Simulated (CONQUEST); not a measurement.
## Run report: HgSe, geometry relaxation (part 1 of 2)

System: HgSe (4 atoms in the cell).
Method: Kohn-Sham DFT of a periodic cell, PBE, PseudoDojo NC PBE, no spin polarisation (CONQUEST 1.3).

The structure derives from an entry of the Crystallography Open Database. It belongs to a series of runs on one base structure; here: atoms moved at random by about 0.1 A.

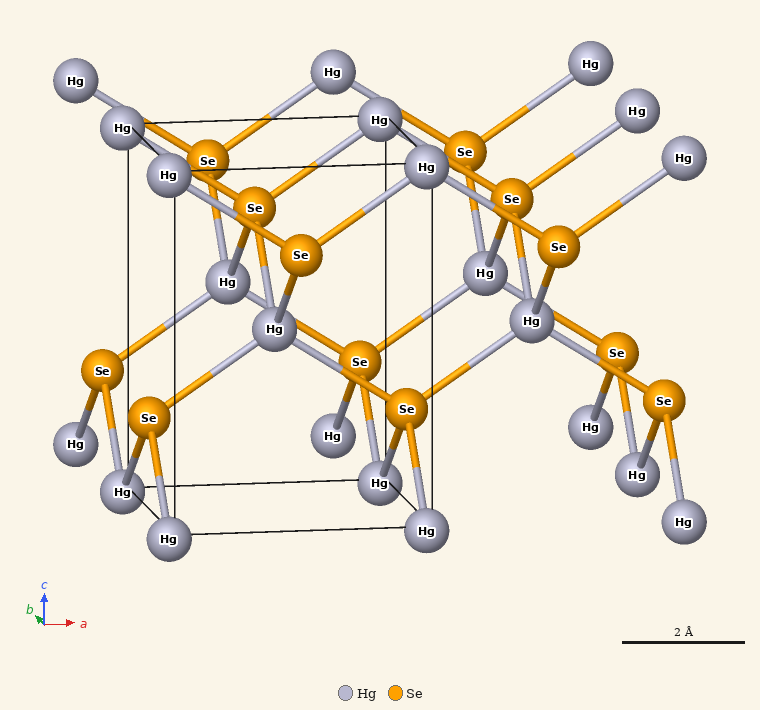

**Figure 1.** The structure as given in the input (ball-and-stick view of the cell of the calculation, repeated 2 × 2 × 1, seen slightly off an axis).

The input:
```
IO.Title HgSe
IO.Coordinates coords.dat
IO.FractionalAtomicCoords F
IO.Iprint 2
IO.Iprint_init 1
General.NumberOfSpecies 2
General.PseudopotentialType hamann
AtomMove.TypeOfRun cg
Grid.GridCutoff 120
DM.SolutionMethod diagon
Diag.MPMesh T
Diag.GammaCentred T
Diag.MPMeshX 4
Diag.MPMeshY 4
Diag.MPMeshZ 3
Diag.kT 0.00367493
minE.SCTolerance 1e-6
SC.MaxIters 100
IO.AtomChargeOutput T
AtomMove.NumSteps 25
AtomMove.WriteExtXYZ T
AtomMove.OutputFreq 1
AtomMove.WriteXSF F
AtomMove.MaxForceTol 5e-4
AtomMove.OptCell T
AtomMove.OptCellMethod 3
AtomMove.StressTolerance 0.2
AtomMove.CGLineMin safe
%block ChemicalSpeciesLabel
1 200.590 Hg
2 78.960 Se
%endblock
```

Launched with:
```bash
Conquest
```

Log:
```
Simulation cell dimensions:     8.1217 a0 x     8.1217 a0 x    11.4858 a0

      Atomic coordinates (a0)
         Atom         X         Y         Z  Species
            1    3.8988    4.1453    5.6004        1
            2    7.9596    0.0845   11.3433        1
            3    3.9707    8.0179    8.7157        2
            4    8.0316    3.9571    2.9728        2

         Monkhorst-Pack mesh:   4 x   4 x   3 gamma-centred
        This calculation includes non-local pseudopotentials,
         with a maximum core radius of      6.61936088

    Job title: HgSe
    Job to be run: Combined CG atomic and cell relaxation

    Ground state search:
      Support functions represented with PAO basis
      1:1 PAO to SF mapping
      Non-spin-polarised electrons
      Solving for the K matrix using diagonalisation
      Using Fermi-Dirac smearing

    Integration grid size:     48 x   48 x   60

    Integration grid spacing:  0.169 a0 x 0.169 a0 x 0.191 a0

    Number of species:  2
    --------------------------------------------------------
    |   #  mass (au)  Charge (e)  SF Rad (a0)  NSF  Label  |
    --------------------------------------------------------
    |   1    200.590      20.000        6.891   13  Hg     |
    |   2     78.960      16.000        6.700   14  Se     |
    --------------------------------------------------------
          SCF tolerance:                 0.00000100
          SCF iterations:               100

    The functional used will be GGA PBE96

           radial cut-off to be used is taken to be max PAO cut-off radius for this species:    6.619361

           greatest ang. mom. for making density from PAOs:  2

           radial cut-off to be used is taken to be max PAO cut-off radius for this species:    6.366323

           greatest ang. mom. for making density from PAOs:  2
    Minimum blocs/proc is     2160. Maximum blocs/proc is     2160
    set_atom_dens: In set_atomic_density, electrons :      72.000000000000
 matrix_size & matrix_size_padH =           54          54

    Screened ion int: energy:    -448.789685429914 Ha

    full_cg_run: starting relaxation with safemin line minimisation
    full_cg_run: tolerance:   0.0005Ha/a0 maximum steps:   25
      PulayMixSC: Starting Pulay mixing, A_up =  0.500 A_dn =  0.500
      PulayMixSC: Spin non-polarised calculation.
          Harris-Foulkes Energy            :      -575.686359689573464 Ha
          Free Energy (E-TS)               :      -575.686701371503318 Ha
      PulayMixSC: Pulay iteration     1 residual:              0.12313E-02
          Harris-Foulkes Energy            :      -575.658883902981643 Ha
          Free Energy (E-TS)               :      -575.659258790206991 Ha
      PulayMixSC: Pulay iteration     2 residual:              0.38218E-03
          Harris-Foulkes Energy            :      -575.657960804138838 Ha
          Free Energy (E-TS)               :      -575.658338322471536 Ha
      PulayMixSC: Pulay iteration     3 residual:              0.16418E-03
          Harris-Foulkes Energy            :      -575.657851048180419 Ha
          Free Energy (E-TS)               :      -575.658228268097105 Ha
      PulayMixSC: Pulay iteration     4 residual:              0.21467E-04
          Harris-Foulkes Energy            :      -575.657848033033247 Ha
          Free Energy (E-TS)               :      -575.658225130766255 Ha
      PulayMixSC: Pulay iteration     5 residual:              0.23313E-05
          Harris-Foulkes Energy            :      -575.657847888570018 Ha
          Free Energy (E-TS)               :      -575.658225035029204 Ha
      PulayMixSC: Pulay iteration     6 residual:              0.47512E-06
      PulayMixSC: Reached SCF tolerance of  0.47512E-06 after      6 iterations
      | Number of electrons      =        72.000059
      | GS Energy as E-(1/2)TS   =      -575.658036461799611 Ha
      | Free Energy as E-TS      =      -575.658225035029204 Ha
      |* Harris-Foulkes energy   =      -575.657847888570018 Ha
      |* DFT total energy        =      -575.657847885349497 Ha

      force: Forces on atoms (Ha/a0)
      force:  Atom   X              Y              Z
      force:     1   0.0067046728  -0.0066347717   0.0135246377
      force:     2   0.0067046728  -0.0066347717   0.0135246377
      force:     3  -0.0067973278   0.0064570609  -0.0133465954
      force:     4  -0.0067973279   0.0064570609  -0.0133465954

      force: Maximum force :        0.01352464(Ha/a0) on atom         2 in z direction
      force: Force Residual:        0.01639996 Ha/a0
      force: Total stress:        -11.57044530    -4.52766746    -7.39167288 GPa
      force: Average pressure:      7.82992855 GPa

      get_E_and_F: Change in energy during last step of electronic optimisation:  0.14446E-06

    GeomOpt - Iter:    0 MaxF:   0.01352464 Ha/a0 H:    -575.65784789 Ha MaxS:  11.57044530 GPa

      safemin_full: seeking bracketing triplet of points

      PulayMixSC: Starting Pulay mixing, A_up =  0.500 A_dn =  0.500
      PulayMixSC: Spin non-polarised calculation.
          Harris-Foulkes Energy            :      -575.668106038193741 Ha
          Free Energy (E-TS)               :      -575.668334163439908 Ha
      PulayMixSC: Pulay iteration     1 residual:              0.79061E-03
          Harris-Foulkes Energy            :      -575.662349022026888 Ha
          Free Energy (E-TS)               :      -575.662638284993477 Ha
      PulayMixSC: Pulay iteration     2 residual:              0.31488E-03
          Harris-Foulkes Energy            :      -575.661642771016659 Ha
          Free Energy (E-TS)               :      -575.661961922408750 Ha
      PulayMixSC: Pulay iteration     3 residual:              0.45656E-04
          Harris-Foulkes Energy            :      -575.661632816368410 Ha
          Free Energy (E-TS)               :      -575.661951764927835 Ha
      PulayMixSC: Pulay iteration     4 residual:              0.85925E-05
          Harris-Foulkes Energy            :      -575.661632808597801 Ha
          Free Energy (E-TS)               :      -575.661951188802959 Ha
[... 169 further cycles ...]
      PulayMixSC: Pulay iteration     2 residual:              0.42843E-05
          Harris-Foulkes Energy            :      -575.674577478743686 Ha
          Free Energy (E-TS)               :      -575.675008091742143 Ha
      PulayMixSC: Pulay iteration     3 residual:              0.19123E-05
          Harris-Foulkes Energy            :      -575.674577365388132 Ha
          Free Energy (E-TS)               :      -575.675007981755357 Ha
      PulayMixSC: Pulay iteration     4 residual:              0.43799E-06
      PulayMixSC: Reached SCF tolerance of  0.43799E-06 after      4 iterations
      | Number of electrons      =        72.000047
      | GS Energy as E-(1/2)TS   =      -575.674792673571801 Ha
      | Free Energy as E-TS      =      -575.675007981755357 Ha
      |* Harris-Foulkes energy   =      -575.674577365388132 Ha
      |* DFT total energy        =      -575.674577356408463 Ha
      get_E_and_F: Change in energy during last step of electronic optimisation:  0.11336E-06

      safemin_full: Interpolating minimum

      PulayMixSC: Starting Pulay mixing, A_up =  0.500 A_dn =  0.500
      PulayMixSC: Spin non-polarised calculation.
          Harris-Foulkes Energy            :      -575.674585812928399 Ha
          Free Energy (E-TS)               :      -575.675017798644376 Ha
      PulayMixSC: Pulay iteration     1 residual:              0.10510E-04
          Harris-Foulkes Energy            :      -575.674585057943773 Ha
          Free Energy (E-TS)               :      -575.675017106732184 Ha
      PulayMixSC: Pulay iteration     2 residual:              0.42705E-05
          Harris-Foulkes Energy            :      -575.674584453712214 Ha
          Free Energy (E-TS)               :      -575.675016548019471 Ha
      PulayMixSC: Pulay iteration     3 residual:              0.84892E-06
      PulayMixSC: Reached SCF tolerance of  0.84892E-06 after      3 iterations
      | Number of electrons      =        72.000045
      | GS Energy as E-(1/2)TS   =      -575.674800500865786 Ha
      | Free Energy as E-TS      =      -575.675016548019471 Ha
      |* Harris-Foulkes energy   =      -575.674584453712214 Ha
      |* DFT total energy        =      -575.674584415680556 Ha

      force: Forces on atoms (Ha/a0)
      force:  Atom   X              Y              Z
      force:     1  -0.0002920462  -0.0002358679   0.0002477232
      force:     2  -0.0002960331  -0.0002612557  -0.0004196352
      force:     3  -0.0001936690   0.0001523460  -0.0002149957
      force:     4  -0.0001948274   0.0001219564   0.0000196787

      force: Maximum force :        0.00041964(Ha/a0) on atom         2 in z direction
      force: Force Residual:        0.00041666 Ha/a0
      force: Total stress:         -0.01335139    -0.02043981    -0.05749684 GPa
      force: Average pressure:      0.03042935 GPa

      get_E_and_F: Change in energy during last step of electronic optimisation:  0.60423E-06
      PulayMixSC: Starting Pulay mixing, A_up =  0.500 A_dn =  0.500
      PulayMixSC: Spin non-polarised calculation.
          Harris-Foulkes Energy            :      -575.674583963930218 Ha
          Free Energy (E-TS)               :      -575.675015521521914 Ha
      PulayMixSC: Pulay iteration     1 residual:              0.44083E-05
          Harris-Foulkes Energy            :      -575.674583511611786 Ha
          Free Energy (E-TS)               :      -575.675015047706211 Ha
      PulayMixSC: Pulay iteration     2 residual:              0.22111E-05
          Harris-Foulkes Energy            :      -575.674583891395855 Ha
          Free Energy (E-TS)               :      -575.675015412023754 Ha
      PulayMixSC: Pulay iteration     3 residual:              0.14770E-05
          Harris-Foulkes Energy            :      -575.674583605378757 Ha
          Free Energy (E-TS)               :      -575.675015125548839 Ha
      PulayMixSC: Pulay iteration     4 residual:              0.13716E-06
      PulayMixSC: Reached SCF tolerance of  0.13716E-06 after      4 iterations
      | Number of electrons      =        72.000045
      | GS Energy as E-(1/2)TS   =      -575.674799365463741 Ha
      | Free Energy as E-TS      =      -575.675015125548839 Ha
      |* Harris-Foulkes energy   =      -575.674583605378757 Ha
      |* DFT total energy        =      -575.674583605046564 Ha

      force: Forces on atoms (Ha/a0)
      force:  Atom   X              Y              Z
      force:     1  -0.0002582247  -0.0000403793   0.0000913823
      force:     2  -0.0002454664  -0.0000155815  -0.0004843125
      force:     3  -0.0002652891   0.0000802196  -0.0001203938
      force:     4  -0.0002556834   0.0000349000   0.0000522024

      force: Maximum force :        0.00048431(Ha/a0) on atom         2 in z direction
      force: Force Residual:        0.00036481 Ha/a0
      force: Total stress:         -0.00410859    -0.02914862    -0.06912915 GPa
      force: Average pressure:      0.03412878 GPa

      get_E_and_F: Change in energy during last step of electronic optimisation:  0.28602E-06

      safemin_full: exit after    4 iterations with enthalpy     -575.6745836054 Ha

      Simulation cell dimensions:     8.5320 a0 x     8.5409 a0 x    11.8212 a0

      Atomic coordinates (a0)
         Atom         X         Y         Z  Species
            1    4.2093    4.1814    5.9329        1
            2    8.4750    8.4519    0.0305        1
            3    4.2020    8.4505    8.8842        2
            4    8.4680    4.1806    2.9714        2

    GeomOpt - Iter:   12 MaxF:   0.00048431 Ha/a0 H:    -575.67458361 Ha MaxS:   0.06912915 GPa/
    Force Residual:              0.00036481 Ha/a0
    Maximum force:               0.00048431 Ha/a0
    Force tolerance:             0.00050000 Ha/a0
    Maximum stress:              0.06912915 GPa
    Stress tolerance:            0.20000000 GPa
    Change in stress:           -0.00562458 GPa
    Enthalpy change:            -0.00000568 Ha
    Enthalpy tolerance:          0.00001000 Ha

    GeomOpt converged in   12 iterations
    full_cg_run: Maximum stress below threshold:            0.06912915 GPa
    full_cg_run: Maximum force below threshold:             0.00048431 Ha/a0

    BIBLIOGRAPHY: Please consider citing the following references in the conquest.bib file

    CONQUEST:         Bowler2002pt, Miyazaki2004, Nakata2020
    Basis:            Bowler2019
    DM:               Bowler:2006xr
    Pseudopotentials: Hamann2013, Bowler2019
    Cell optimisation:Pfrommer1997
    XC functional:    Perdew1996
```
